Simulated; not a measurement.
A series of calculations on C

**1. Relaxation**

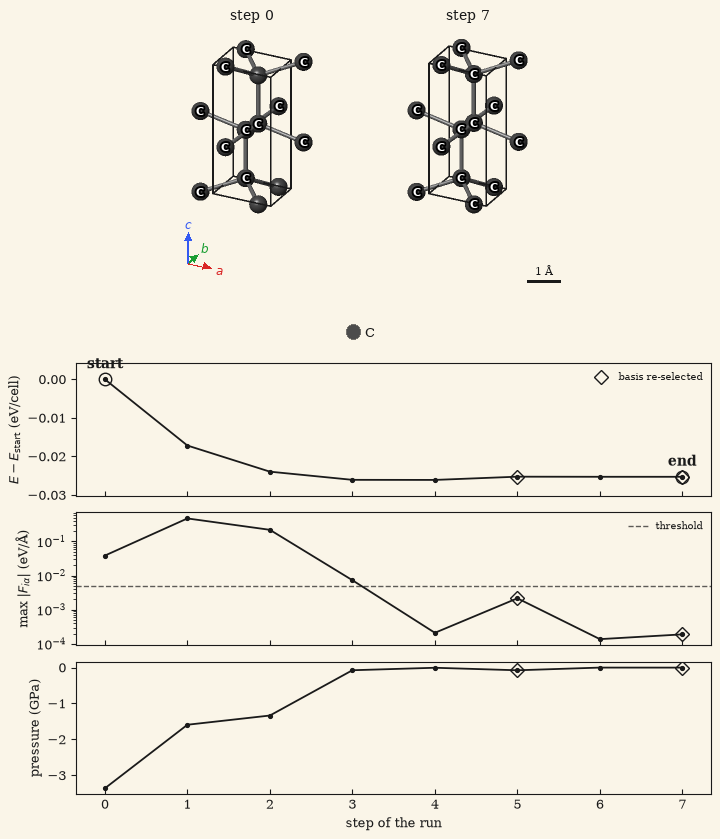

First and last geometry of a relaxation of crystalline C (set up in P6_3/mmc), with the history of the run. A ball-and-stick model of the cell of the calculation, seen slightly off an axis.

The calculation used DFT PBEsol, scalar-relativistic, plane waves, PAW; settings changed.

The input:
```yaml
crystal:
  lattice:
    - [2.5220988435, 0.0, 0.0]
    - [-1.2610494217, 2.1842016693, 0.0]
    - [0.0, 0.0, 4.1186]
  atoms:
    - { symbol: C, position: [0.3333333333, 0.6666666667, 0.0625] }
    - { symbol: C, position: [0.6666666667, 0.3333333333, 0.5625] }
    - { symbol: C, position: [0.3333333333, 0.6666666667, 0.4375] }
    - { symbol: C, position: [0.6666666667, 0.3333333333, 0.9375] }
basis:
  ecutwfc: 420
kpoints:
  mp_grid: { grid: [12, 12, 6] }
hamiltonian:
  xc: pbesol
scf:
  occupations: { method: gaussian, width: 0.02 }
  eigensolver: { kind: davidson }
  mixing: { algorithm: broyden, beta: 0.05, ndim: 8 }
output:
  forces: true
  eigenvalues: true
  stress: true
relax:
  adjacent_minimum: "off"
  f_tol: 0.005
  max_steps: 80
  cell: { stress_tol: 0.05 }
```

Run as
```bash
dft run input.yaml --threads 2 --pin off --max-ram 5120MiB --backend cpu --events-out ev --progress --plain --runs-dir out
```

Q: What do the curves and the structures tell?

A: It converged. The energy falls by 25.3 meV per cell of the calculation in 5 accepted moves (7 points after the start). Largest force component: 0.038 eV/Å at the start, 0.00019 eV/Å at the end. Pressure: −3.36 GPa at the start and 0.00 GPa at the end. At 2 points the geometry stayed and the basis and grid were re-selected for the new cell (energy shift of 0.8 meV per cell of the calculation at most each time). No atom moves by more than 0.005 Å relative to the cell. The drawn cell changes as follows: a = b 2.522 → 2.499 Å (−0.9 %), c 4.119 → 4.161 Å (+1.0 %); the volume changes by −0.8 %. Among the contacts that change: C1–C3 1.544 → 1.558 Å, C1–C4 1.544 → 1.534 Å. The space group stays P6_3/mmc (No. 194).

**2. Relaxation**

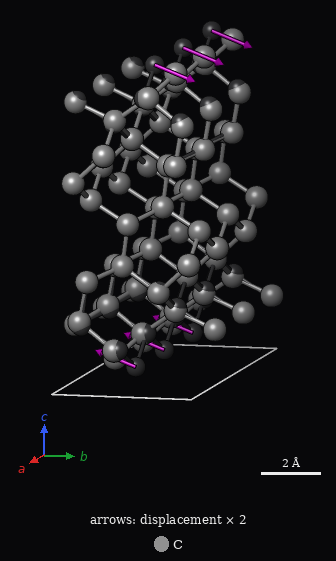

A relaxation of a slab of composition C (cut from the P6_3/mmc phase). The starting structure is drawn faded, the final one solid; purple arrows show the displacements, magnified 2 times.

A ball-and-stick model of the 3 × 1 repeat of the cell, outlined in the plane, without the vacuum (origin shifted), seen slightly off an axis.

Case: (1 0 1) slab, atoms relaxed. The slab is the (1 0 1) face of C.

The calculation used DFT PBEsol, scalar-relativistic, plane waves, PAW.

Input
```yaml
crystal:
  lattice:
    - [2.4988149563, 0.0, 0.0]
    - [-1.2494074781, 4.6899478275, 0.0]
    - [0.0, 0.0, 25.4805804366]
  atoms:
    - { symbol: C, position: [0.3634272829, 0.7268545657, 0.2943418035] }
    - { symbol: C, position: [0.8494814297, 0.6989628593, 0.3289214625] }
    - { symbol: C, position: [0.1172238224, 0.2344476448, 0.3414793537] }
    - { symbol: C, position: [0.7021392464, 0.4042784928, 0.3571312592] }
    - { symbol: C, position: [0.9698816391, 0.9397632782, 0.3696891503] }
    - { symbol: C, position: [0.4559357859, 0.9118715719, 0.4042688093] }
    - { symbol: C, position: [0.7236781786, 0.4473563573, 0.4168267005] }
    - { symbol: C, position: [0.3085936027, 0.6171872053, 0.432478606] }
    - { symbol: C, position: [0.5763359954, 0.1526719908, 0.4450364971] }
    - { symbol: C, position: [0.0623901422, 0.1247802844, 0.4796161561] }
    - { symbol: C, position: [0.3301325349, 0.6602650698, 0.4921740472] }
    - { symbol: C, position: [0.9150479589, 0.8300959179, 0.5078259528] }
    - { symbol: C, position: [0.1827903516, 0.3655807033, 0.5203838439] }
    - { symbol: C, position: [0.6688444985, 0.3376889969, 0.5549635029] }
    - { symbol: C, position: [0.9365868912, 0.8731737823, 0.567521394] }
    - { symbol: C, position: [0.5215023152, 0.0430046304, 0.5831732995] }
    - { symbol: C, position: [0.7892447079, 0.5784894158, 0.5957311907] }
    - { symbol: C, position: [0.2752988547, 0.5505977094, 0.6303108497] }
    - { symbol: C, position: [0.5430412474, 0.0860824948, 0.6428687408] }
    - { symbol: C, position: [0.1279566715, 0.2559133429, 0.6585206463] }
    - { symbol: C, position: [0.3956990642, 0.7913981283, 0.6710785375] }
    - { symbol: C, position: [0.881753211, 0.763506422, 0.7056581965] }
basis:
  ecutwfc: 420
kpoints:
  mp_grid: { grid: [11, 6, 1] }
hamiltonian:
  xc: pbesol
scf:
  occupations: { method: gaussian, width: 0.05 }
output:
  forces: true
  eigenvalues: true
  write_density: true
  write_potential: true
  elf: true
  volumetric_format: npy
relax:
  adjacent_minimum: "off"
  f_tol: 0.02
  max_steps: 60
efield:
  axis: 3
  dipole_correction: true
  ramp_width: 0.04
```

Command:
```bash
dft run input.yaml --threads 2 --pin off --max-ram 5120MiB --backend cpu --events-out ev --progress --plain --runs-dir out
```

> What happened in the run?

Over 10 accepted moves (11 points after the start) the energy falls by 1.992 eV per cell of the calculation. Largest force component: 2.8 eV/Å at the start, 0.0099 eV/Å at the end. The line search rejected the trial step at point 7 of the run, counted from 0. The largest moves relative to the layer's centre, 0.82 Å, are those of C1 and C22. C1 goes at 74° to the normal (+c side). The cell doesn't change. Some distances before and after: C1–C3 2.603 → 1.810 Å, C19–C22 2.532 → 2.112 Å, C16–C19 1.534 → 1.478 Å, C14–C17 1.534 → 1.579 Å. Bond angles that change, for instance: C1–C2–C4 109.9° → 87.8°, C20–C18–C21 109.9° → 123.7°, C1–C2–C5 109.0° → 121.4°. The run took 11 min on 2 threads of Intel(R) Xeon(R) Platinum 8259CL CPU @ 2.50GHz (Skylake/Cascade Lake) (shared host), peak memory 0.95 GiB.

**3. A change**

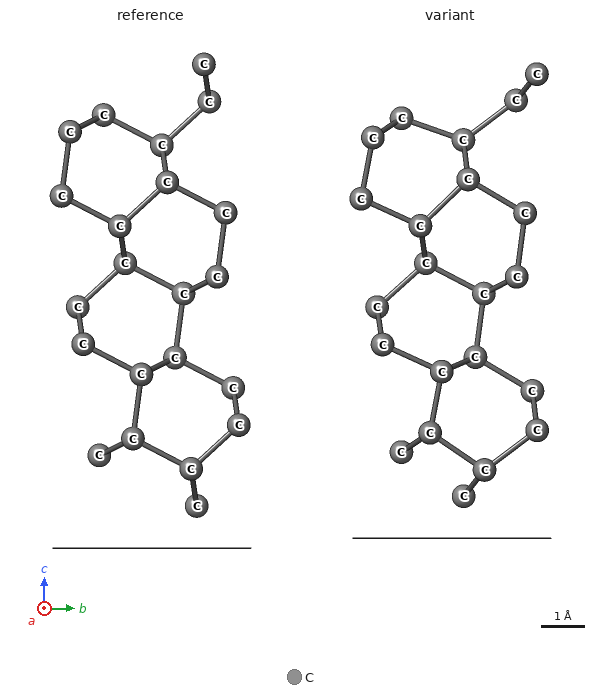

Left: a (1 0 1) slab of C as cut from the relaxed bulk. Right: the same structure after one change, at the same scale. A ball-and-stick model of the 3 × 1 repeat of the cell, outlined in the plane, without the vacuum, seen along the a axis.

These are results of DFT PBEsol, scalar-relativistic, plane waves, PAW, not measurements. Settings: plane-wave cutoff 420 eV; occupations gaussian; no spin polarisation. The k-mesh is chosen for each cell (12×12×6, 11×6×1). Smearing widths differ between the runs.

The atoms of the slab are relaxed at the bulk's in-plane cell.

### How do the computed properties respond?

The surface energy (mean of the two faces) falls from 8.81 to 7.45 J/m². The top spacing, between the C and C planes, goes from 0.88 to 0.62 Å (−29.2 %), the bottom one (C to C) from 0.88 to 0.62 Å (−29.2 %). The cell stays as it was. The largest moves relative to the layer's centre, 0.82 Å, are those of C atoms. Near-neighbour distances before and after: C–C 1.534 → 1.478 to 1.579 Å, C–C 1.558 → 1.545 to 1.571 Å.

**4. A change**

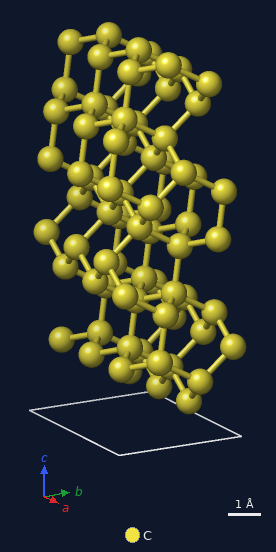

This is a (1 0 1) slab of C as cut from the relaxed bulk. Style: ball-and-stick. Shown: the 3 × 1 repeat of the cell, outlined in the plane, without the vacuum, slightly off an axis.

All numbers below come from DFT PBEsol, scalar-relativistic, plane waves, PAW. Set-up: plane-wave cutoff 420 eV; occupations gaussian; no spin polarisation. The k-mesh is chosen for each cell (12×12×6, 11×6×1). Smearing widths differ between the runs.

The variant: The atoms of the slab are relaxed at the bulk's in-plane cell.

What does the calculation give for the changed structure?

Answer. The surface energy (mean of the two faces) falls from 7.53 to 6.26 J/m². The top spacing, between the C and C planes, goes from 0.40 to 0.22 Å (−44.4 %), the bottom one (C to C) from 0.88 to 0.61 Å (−30.8 %). The cell doesn't change. The atom that moves furthest relative to the layer's centre is a C atom (0.79 Å at 72° to the normal (+c side)). Near-neighbour distances before and after: C–C 1.558 → 1.407 to 1.573 Å, C–C 1.534 → 1.450 to 1.605 Å.

Drawn alike, the variant:

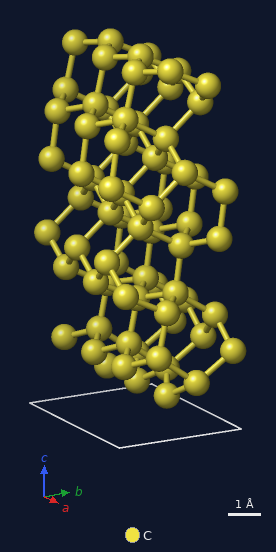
